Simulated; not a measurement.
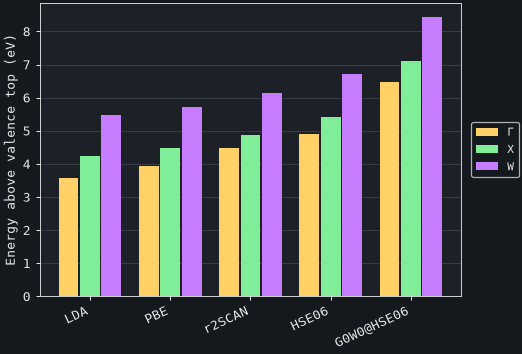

Lowest conduction level at each named k point, counted from the valence-band top at Γ, by several methods on one cell of rocksalt CsI, space group Fm-3m, 2 atoms in the primitive cell, relaxed with r2SCAN; cubic a = 7.786 Å. All runs are without spin-orbit coupling and carry no moments.

| method | program | Γ (eV) | X (eV) | W (eV) |
| --- | --- | --- | --- | --- |
| LDA | unnamed code | 3.56 | 4.24 | 5.48 |
| PBE | unnamed code | 3.93 | 4.48 | 5.71 |
| r2SCAN | unnamed code | 4.48 | 4.86 | 6.13 |
| HSE06 | unnamed code | 4.89 | 5.42 | 6.70 |
| G0W0@HSE06 | unnamed code | 6.48 | 7.12 | 8.43 |

> What does G0W0@LDA give? It was run as: LDA, built-in PAW set, 4×4×4 k mesh, 420 eV cutoff, fixed occupations, G0W0 with empty bands 443, screening cutoff 140 eV and frequency treatment contour deformation.

It starts from LDA, whose row gives 3.56 eV at Γ. G0W0@LDA gives 5.85 eV at Γ, 6.52 eV at X and 7.81 eV at W, which is +2.29 eV from LDA at Γ.

> Does G0W0@LDA shift these levels rigidly from LDA?

The shifts are +2.29 eV at Γ, +2.28 eV at X and +2.33 eV at W, and at points that aren't plotted +2.23 eV (L): over the named points that both runs hold, a spread of 0.10 eV on a mean of 2.28 eV, so one shift describes them well.

> How do the methods rank at Γ?

From low to high: LDA 3.56, PBE 3.93, r2SCAN 4.48, HSE06 4.89, G0W0@LDA 5.85, G0W0@HSE06 6.48 eV.

Settings. LDA: built-in PAW set, 6×6×6 k mesh, 420 eV cutoff, fixed occupations. PBE: built-in PAW set, 6×6×6 k mesh, 420 eV cutoff, Fermi-Dirac smearing of 0.02 eV. r2SCAN: built-in PAW set, 6×6×6 k mesh, 500 eV cutoff, fixed occupations. HSE06: built-in PAW set, 4×4×4 k mesh, 420 eV cutoff, fixed occupations. G0W0@HSE06: HSE06, built-in PAW set, 4×4×4 k mesh, 420 eV cutoff, fixed occupations, G0W0 with empty bands 443, screening cutoff 140 eV and frequency treatment contour deformation.

These are six of the 12 methods that were run on this cell. Spin-orbit coupling is left out, which matters for Cs and I. The usual form of CsI is CsCl-type. LDA, r2SCAN, HSE06, G0W0@LDA and G0W0@HSE06: the PAW data sets were made with another functional. LDA, GGA and most meta-GGA functionals understate gaps. The GW values are at finite bands, cutoffs and mesh, short of the basis limit.

Cost: 6 timed runs behind this (inputs of 2 atoms) needed 1.5 s to 17 min of wall time each (median 30 s), on 2 threads of Arm Neoverse N1 or Arm Neoverse V1. Among them: LDA single point, 1.5 s; PBE band structure, 2.5 s; r2SCAN single point, 4.5 s; HSE06 single point, 55 s. Launch command of the longest: `dft run input.yaml --threads 2 --pin off --max-ram 3686MiB --backend cpu --events-out ev --progress --plain --runs-dir out`. The times give a sense of scale, and aren't a controlled comparison. The hosts were shared, and the program was a development build.
